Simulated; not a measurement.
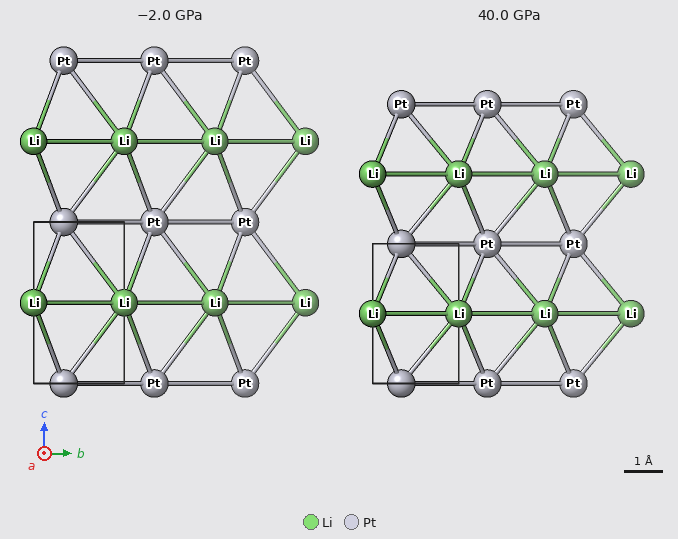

Solid LiPt (set up in P-6m2), relaxed (cell and atoms) at several target pressures. The picture shows the first and the last member. A ball-and-stick model of the cell of the calculation, repeated 1 × 3 × 2 with one cell outlined, seen along the a axis.

Computed with an electronic-structure code: DFT PBE, scalar-relativistic, plane waves, PAW. (plane-wave cutoff 420 eV; k-point mesh 18 × 18 × 10 at −2.0 to 20.0, 18 × 18 × 12 at 40.0 GPa; occupations gaussian; smearing width 0.1 eV; no spin polarisation; cell and atoms relaxed; force threshold 0.008 eV/Å)

| pressure (GPa) | volume (Å³/atom) | a (Å) | c (Å) |
| --- | --- | --- | --- |
| −2.0 | 14.231 | 2.772 | 4.277 |
| 0.0 | 13.948 | 2.760 | 4.229 |
| 2.0 | 13.700 | 2.749 | 4.185 |
| 5.0 | 13.373 | 2.735 | 4.128 |
| 10.0 | ? | ? | ? |
| 20.0 | 12.153 | 2.681 | 3.904 |
| 40.0 | 11.110 | 2.634 | 3.698 |

### One row is withheld. What does the calculation give there?

Murnaghan's form V = V₀(1 + B′P/B₀)^(−1/B′), with V₀ = 13.948 Å³ from the row at zero pressure, fits the other rows with B₀ = 109 GPa and B′ = 3.96 (largest miss 0.015 Å³). At 10.0 GPa it gives 13.948 × (1 + 3.96 × 10.0/109)^(−1/3.96) = 12.898 Å³ per atom. The calculation gives 12.900 Å³/atom (a = 2.714 Å, c = 4.043 Å). The estimate is 0.002 Å³/atom too low. From the first member to the last: Li–Pt 2.671 → 2.394 Å, Pt–Pt 2.772 → 2.634 Å, Li–Li 2.772 → 2.634 Å.

The whole series:

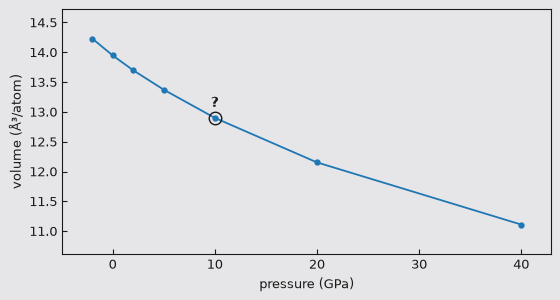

Cost: 7 of the runs behind this (inputs of 2 atoms) took 14 to 46 s of wall time each (median 16 s), on one thread of Arm Neoverse V1 (where recorded). For example: PBE cell relaxation, 46 s. Launch command of the longest: `dft run input.yaml --threads 1 --pin off --max-ram 2560MiB --backend cpu --events-out ev --progress --plain --runs-dir out`. Some hosts were shared, and the program was a development build.
